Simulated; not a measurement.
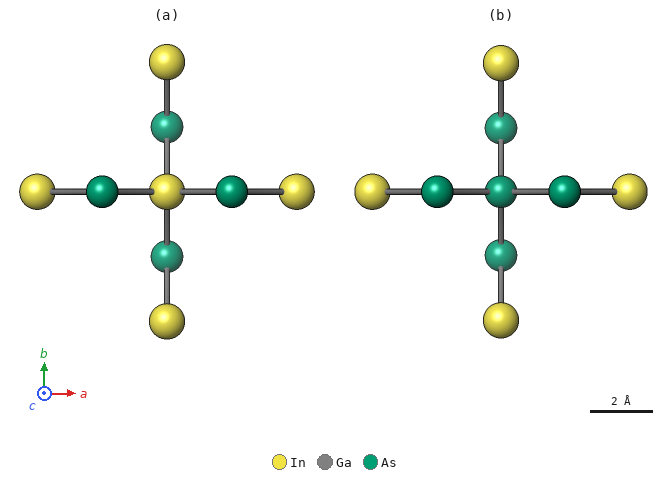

Left: perfect InGaAs2. Right: the same region with one point defect, after relaxing the atoms in a supercell of 32 sites. A ball-and-stick model of the atoms within 4.6 Å of one point, in a slice 5.0 Å thick across the line of sight, seen along the c axis.

These are results of DFT PBE, scalar-relativistic, plane waves, PAW, not measurements. (plane-wave cutoff 420 eV; k-point mesh 3 × 3 × 3; occupations gaussian; smearing width 0.1 eV; no spin polarisation) The cell is small and the k-mesh coarse, so the numbers are rough. The axes drawn are those of the host's conventional cell.

Which defect is it?

An indium atom is replaced by arsenic.

The charge state of the cell is 0.

What does the relaxation do around it?

In the host the In atom has 4 As at 2.65 Å; the As atom ends with 4 As at 2.63 Å. Of the host's atoms, an arsenic atom moves furthest from its site, by 0.04 Å. Relaxing the atoms from the host's sites lowers the energy by 0.02 eV. At a tolerance of 0.02 Å the relaxed supercell has space group I-42m.

Wall times with 32 atoms in the input, where recorded: PBE single point, 57 s on 4 threads of Intel Xeon Platinum 8259CL (Skylake/Cascade Lake); PBE relaxation, 4.5 min on 4 threads of Arm Neoverse V1. The times give a sense of scale, and aren't a controlled comparison. The machines were shared, and the program was a development build.
